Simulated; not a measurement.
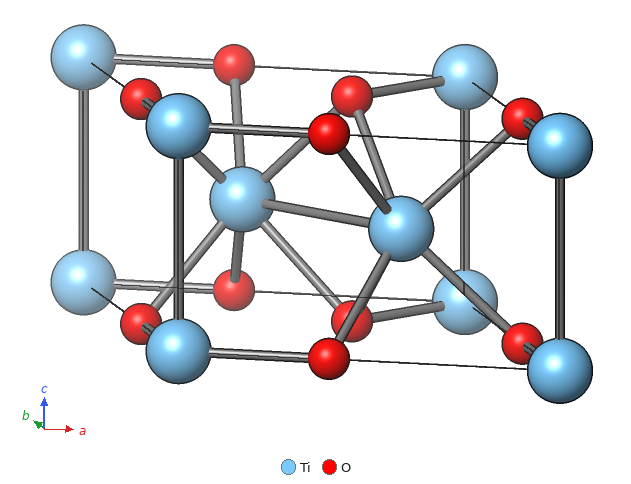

Drawn in the ball-and-stick manner and seen slightly off an axis. Atoms at the boundary of the conventional unit cell (the box) are drawn once for each face, edge or corner they touch.

**What is the chemical formula?**

TiO. The cell holds 3 Ti, 3 O, counting shared atoms by their share.

**What lattice type does the structure have?**

Primitive hexagonal.

**In how many dimensions do the bonds extend?**

The bonds build a three-dimensional framework.

The model was built from a structure listed in the Materials Project. The final geometry of a relaxation with DFT r2SCAN, scalar-relativistic, plane waves, PAW is shown.

Time and hardware: the r2SCAN cell relaxation behind this took 1.9 min of wall time on one thread of Intel Xeon 6975P-C (Granite Rapids). Shared host; development build.
